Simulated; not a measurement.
**SnS (F-43m): comparison of functionals at one structure, by script**

How far apart do the functionals lie for SnS (F-43m) at one structure? A script is to give a comparison of functionals at one structure; the system is SnS (F-43m).

Computed with an electronic-structure code, driven from Python. The levels of theory stand in the script.

### 1 Starting point

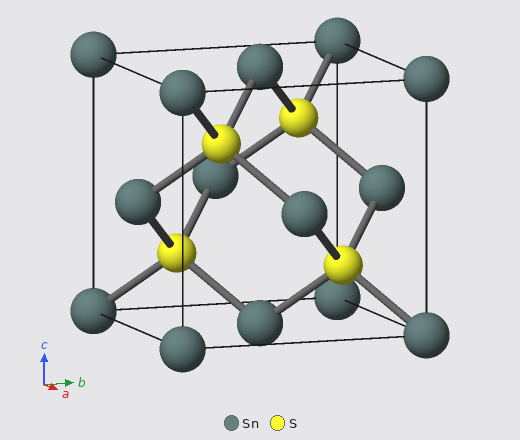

The starting structure, viewed slightly off an axis; tin teal, sulfur yellow. The cell is the conventional one. Atoms on cell faces are repeated.

No structure file is read: the coordinates are typed or built in the script.

### 2 Script

The input, xc_sns.py:

```python
import logging
import sys

import dft
from ase import Atoms
from tabulate import tabulate

logging.basicConfig(stream=sys.stdout, format="%(levelname)s:%(name)s:%(message)s")
logger = logging.getLogger("dft_job")
logger.setLevel(logging.INFO)


def main() -> None:
    atoms = Atoms(
        ["Sn", "S"],
        scaled_positions=[
            (0.0, 0.0, 0.0),
            (0.75, 0.75, 0.75),
        ],
        cell=[
            (0.0, 3.265142, 3.265142),
            (3.265142, 0.0, 3.265142),
            (3.265142, 3.265142, 0.0),
        ],
        pbc=True,
    )
    sns = dft.Crystal.from_ase(atoms)

    calculation = sns.calculation()
    calculation = calculation.occupations("fixed").pseudopotentials("paw")
    calculation = calculation.kpoints(6, 6, 6)
    calculation = calculation.band_table()

    rows = []
    for value in ["lda", "pbesol", "blyp"]:
        summary = calculation.functional(value).run(threads=1, backend="cpu").report
        rows.append((value, summary["free_energy_ev"] / len(summary["lattice"]["sites"]), summary["n_iterations"], summary["gap_by_band_count_ev"], summary["n_kpoints"]))

    print(tabulate(rows, headers=["functional", "F/atom (eV)", "iterations", "gap by band count (eV)", "k-points"], floatfmt=".4f", tablefmt="grid"))


if __name__ == "__main__":
    main()
```

### 3 The calls as engine input

The engine receives this input (first run):

```yaml
crystal:
  lattice:
    - [0.0, 3.265142, 3.265142]
    - [3.265142, 0.0, 3.265142]
    - [3.265142, 3.265142, 0.0]
  atoms:
    - { symbol: Sn, position: [0.0, 0.0, 0.0] }
    - { symbol: S, position: [0.7499999999999999, 0.7499999999999999, 0.7499999999999999] }
kpoints:
  mp_grid:
    grid: [6, 6, 6]
hamiltonian:
  xc: lda
  pseudopotentials:
    kind: paw
scf:
  occupations:
    method: fixed
output:
  eigenvalues: true
```

### 4 The run

The run is started by

```sh
$ python xc_sns.py
```

The program printed:

```text
DeckWarning: basis.ecutwfc = 420 eV, auto-derived from the records' recommended cutoffs: set by Sn (normal level)
+--------------+---------------+--------------+--------------------------+------------+
| functional   |   F/atom (eV) |   iterations |   gap by band count (eV) |   k-points |
+==============+===============+==============+==========================+============+
| lda          |    -3374.5790 |            6 |                   0.1977 |         16 |
+--------------+---------------+--------------+--------------------------+------------+
| pbesol       |    -3417.4372 |            6 |                   0.2363 |         16 |
+--------------+---------------+--------------+--------------------------+------------+
| blyp         |    -3473.9159 |            7 |                   0.3856 |         16 |
+--------------+---------------+--------------+--------------------------+------------+
```

(Warnings from the package without file and line.)

It took 4.8 s on 1 thread of Arm Neoverse V2, shared host; peak memory 0.38 GiB.

### 5 What changed from run to run

The engine's inputs for the other runs:

Run 2, against run 1:

```diff
@@ -13 +13 @@
-  xc: lda
+  xc: pbesol
```

Run 3, against run 1:

```diff
@@ -13 +13 @@
-  xc: lda
+  xc: blyp
```

### 6 The engine's runs

From the records of these 3 runs:

```tsv
run	functional	energy (eV/atom)	gap on the mesh (eV)	SCF cycles	CPU time (s)
1	lda	-3374.5790	0.20	6	1.3
2	pbesol	-3417.4372	0.24	6	1.3
3	blyp	-3473.9159	0.39	7	1.4
```

Totals under unlike functionals or potentials can't be compared directly.

### 7 What came out

| quantity | value |
| --- | --- |
| runs compared | 3 |
| gap on the mesh | 0.20 (lda) to 0.39 eV (blyp) |

In words: The gap on the mesh runs from 0.20 eV (lda) to 0.39 eV (blyp). This cell is a computed structure, which may not be the phase found in nature. Levels are Kohn-Sham eigenvalues on this mesh, without spin-orbit coupling. Total energies of different functionals can't be compared; pressures, moments and gaps at this one structure can.
